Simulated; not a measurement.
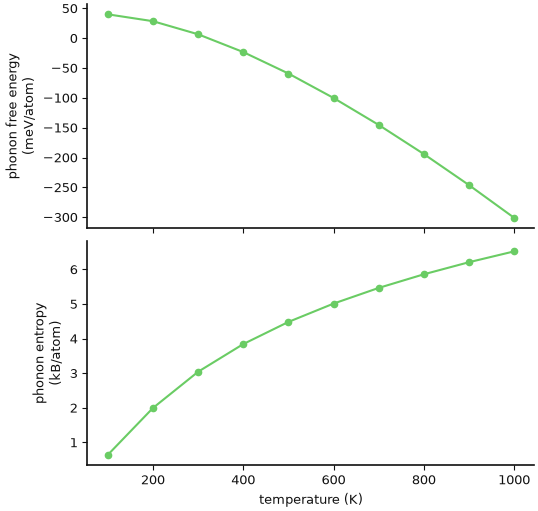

The plot gives the computed phonon free energy and phonon entropy against temperature for FeCo, space group Pm-3m (No. 221).

Cell as given: a = 2.803 Å, b = 2.803 Å, c = 2.803 Å, α = 90.00°, β = 90.00°, γ = 90.00°; 2 atoms.

How it was computed, with an electronic-structure code: plane-wave density functional theory, PAW datasets, Gaussian smearing 0.15 eV: harmonic lattice thermodynamics at fixed volume from displacements in the supercell given; kB is Boltzmann's constant. Level: PBEsol, collinear spin. The state reached is ferromagnetic.

```json
{"setting": "PAW set", "value": "soft_2"}
{"setting": "wave cutoff", "value": "420 eV"}
{"setting": "symmetry use", "value": "detected"}
{"setting": "k mesh of unit cell", "value": "12×12×12"}
{"setting": "supercell", "value": "(2, 2, 2)"}
```

> What does the phonon free energy do across the range?

It falls from 40 meV/atom at temperature 100 K to −301 meV/atom at 1000 K.

> What does the phonon entropy do across the range?

It rises from 0.641 kB/atom at temperature 100 K to 6.521 kB/atom at 1000 K.

Limits of the calculation: a metal or a gap under 0.1 eV, low and unstable modes depend on mesh and smearing.

The computed values:

```
temperature (K)  phonon free energy (meV/atom)  phonon entropy (kB/atom)
            100                             40                     0.641
            200                             28                     1.995
            300                              7                     3.042
            400                            -23                     3.842
            500                            -59                     4.482
            600                           -100                     5.012
            700                           -145                     5.465
            800                           -194                     5.859
            900                           -246                     6.208
           1000                           -301                     6.521
```

Cost: the PBEsol phonon run behind this took 80 s of wall time on 4 threads of Intel Xeon 6975P-C (Granite Rapids), with a peak memory of 2.3 GiB. Command: `dft run input.yaml --threads 4 --pin off --max-ram 7168MiB --backend cpu --events-out ev --progress --plain --runs-dir out`. The host was shared, so the time is rough. The program was a development build.
